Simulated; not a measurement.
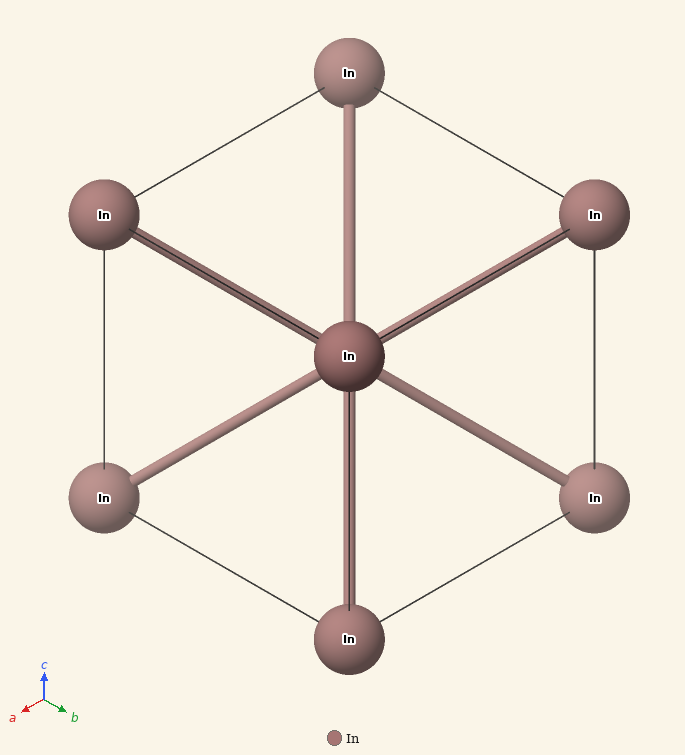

View along [111], drawn as a ball-and-stick model. The lines enclose the conventional unit cell; boundary atoms appear with their images.

Size of the cell: a = 3.781 Å, b = 3.781 Å, c = 3.781 Å, α = 90.00°, β = 90.00°, γ = 90.00°.

The composition is In.

> Which of the Bravais lattices applies?

Body-centred cubic.

> How many neighbours does In have, and of what kind?

Eight In in a cubic arrangement at about 3.3 Å.

> Describe the connectivity.

The bonds build a three-dimensional framework.

The model was built from a structure listed in the Materials Project. The cell was then strained or its atoms displaced on purpose. An electronic-structure calculation with the program was run on it.

Time and hardware: the PBE single point behind this took 3.4 s (wall time) on one thread of Arm Neoverse V1. The host was shared, and the program was a development build.
